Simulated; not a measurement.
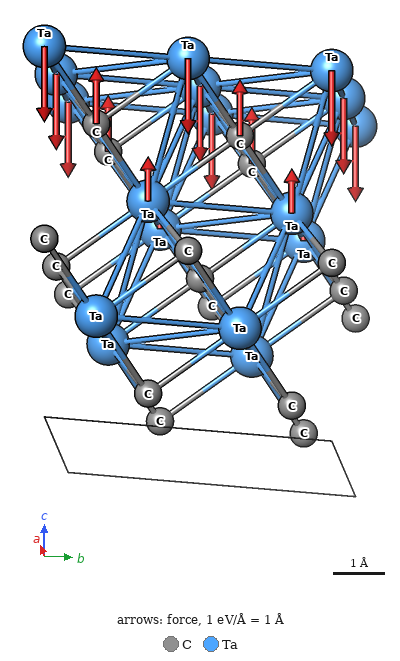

Starting geometry of a slab of composition TaC (cut from the Fm-3m phase) with the computed forces as red arrows. Style: ball-and-stick. Shown: the cell of the calculation, outlined in the plane, without the vacuum, from a free direction.

Case: clean slab, lower planes held. The slab is the (1 1 1) face of TaC. 12 atoms are held fixed.

These are results of DFT PBE+D3(BJ), scalar-relativistic, plane waves, PAW, not measurements. (plane-wave cutoff 420 eV; k-point mesh 4 × 4 × 1; occupations gaussian; smearing width 0.1 eV; no spin polarisation; dipole correction; atoms relaxed in a fixed cell; force threshold 0.03 eV/Å; at most 70 steps)

Q: What follows when this structure is relaxed?

A: It isn't relaxed: the largest force vector, on Ta atoms, is 1.53 eV/Å. The atoms end up moving mostly along the starting forces (cosine between the two patterns 0.99). The largest moves, 0.064 Å, are those of Ta atoms. Largest moves by element: Ta 0.064 Å, C 0.062 Å. The cell doesn't change. Among the contacts that change: Ta–Ta 3.143 → 3.063 Å, C–Ta 2.222 → 2.152 Å, Ta–Ta 3.143 → 3.170 Å, C–Ta 2.222 → 2.239 Å. Bond angles that change, for instance: Ta–C–Ta 90.0° → 93.8°, Ta–C–Ta 180.0° → 176.7°. After 4 geometry steps the energy has fallen by 0.415 eV per cell of the calculation. Largest force component left free by the constraints: 1.5 eV/Å at the start, 0.02 eV/Å at the end. The run took 22 s on 4 threads of AMD EPYC 9R45 96-Core Processor (Zen 5), with other jobs on the host, peak memory 1.8 GiB.
